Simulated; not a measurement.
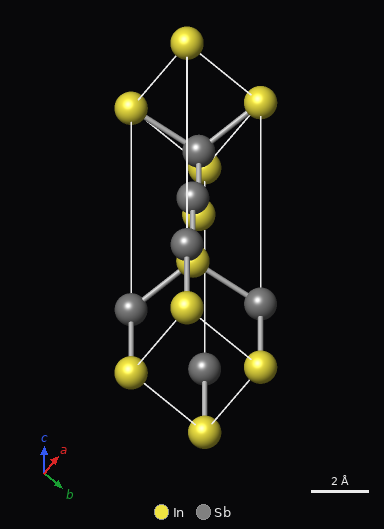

Structure drawing (ball-and-stick), viewed from a general direction. The conventional unit cell is outlined; an atom on or near a face, edge or corner is repeated at each equivalent position. Cell: a = 4.581 Å, b = 4.581 Å, c = 11.221 Å, α = 90.00°, β = 90.00°, γ = 120.00°.

Explain the picture.

The compound is InSb. The atoms follow space group R3m (No. 160); the Bravais lattice is rhombohedral (trigonal R). Counting shared atoms by their share gives 3 In, 3 Sb, or 6 atoms. Each In atom has four Sb in a distorted tetrahedral arrangement at about 2.7 to 2.8 Å around it. Sb is coordinated by four In in a distorted tetrahedral arrangement at about 2.7 to 2.8 Å. The bonds build a three-dimensional framework.

The structure comes from a structure as deposited in the Crystallography Open Database. The cell was then strained or its atoms displaced on purpose. It was run through an electronic-structure code as a DFT input.

At this level of theory the run's own cell isn't at rest (force components up to 0.6 eV/Å), so its distances can differ from those at equilibrium, the more so the softer the solid.

The r2SCAN single point behind this (2 atoms in its input) took 32 s on one thread of Intel Xeon Platinum 8259CL (Skylake/Cascade Lake), with a peak memory of 0.7 GiB. Command: `dft run input.yaml --threads 1 --pin off --max-ram 2560MiB --backend cpu --events-out ev --progress --plain --runs-dir out`. The host was shared with other jobs. The program was a development build.
